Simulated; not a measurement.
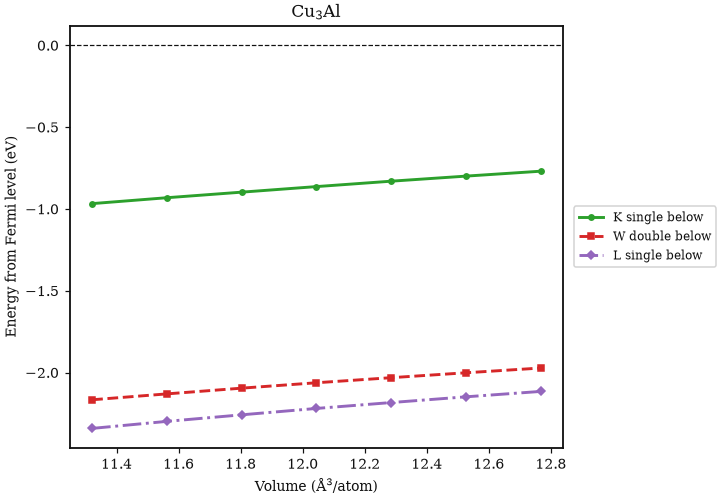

Levels at named k points against volume, from the Fermi level of each run. Each is named by its point, its degeneracy (spin aside) and its side of the Fermi level at the middle volume, where it is the nearest level on that side.

System: Cu$_{3}$Al, space group Fm-3m, 4 atoms in the primitive cell. The cell is scaled at fixed shape and fractional positions; at the middle volume, cubic a = 5.776 Å. Computed with an electronic-structure code: r2SCAN, all-electron LAPW, no spin polarisation, no spin-orbit coupling, 8×8×8 k mesh, Fermi-Dirac smearing of 0.05 eV.

How does each level move against the Fermi level from 11.32 Å³/atom to 12.77 Å³/atom?

K single below goes from −0.97 to −0.77 eV, W double below goes from −2.17 to −1.97 eV and L single below goes from −2.34 to −2.12 eV.

Does any of these levels cross the Fermi level?

No: each stays on its side over the whole range; the nearest approach is 0.77 eV.

| volume | K single below (eV) | W double below (eV) | L single below (eV) |
| --- | --- | --- | --- |
| 11.32 Å³/atom | −0.97 | −2.17 | −2.34 |
| 11.56 Å³/atom | −0.93 | −2.13 | −2.30 |
| 11.80 Å³/atom | −0.90 | −2.10 | −2.26 |
| 12.04 Å³/atom | −0.86 | −2.06 | −2.22 |
| 12.28 Å³/atom | −0.83 | −2.03 | −2.18 |
| 12.53 Å³/atom | −0.80 | −2.00 | −2.15 |
| 12.77 Å³/atom | −0.77 | −1.97 | −2.12 |

The cell comes from a database of computed structures, and whether it is the stable form of this composition wasn't checked. The Fermi level is that of this mesh and smearing. The pressure runs from 11 to −7 GPa along the series.

Run times: 7 timed runs behind this (r2SCAN single point; inputs of 4 atoms) took 12 to 13 s of wall time each (median 12 s), on 2 threads of Arm Neoverse V2. Launch command: `dft run input.yaml --threads 2 --pin off --max-ram 8192MiB --backend cpu --events-out ev --progress --plain --runs-dir out`. The hosts were shared with other jobs. The program was a development build.
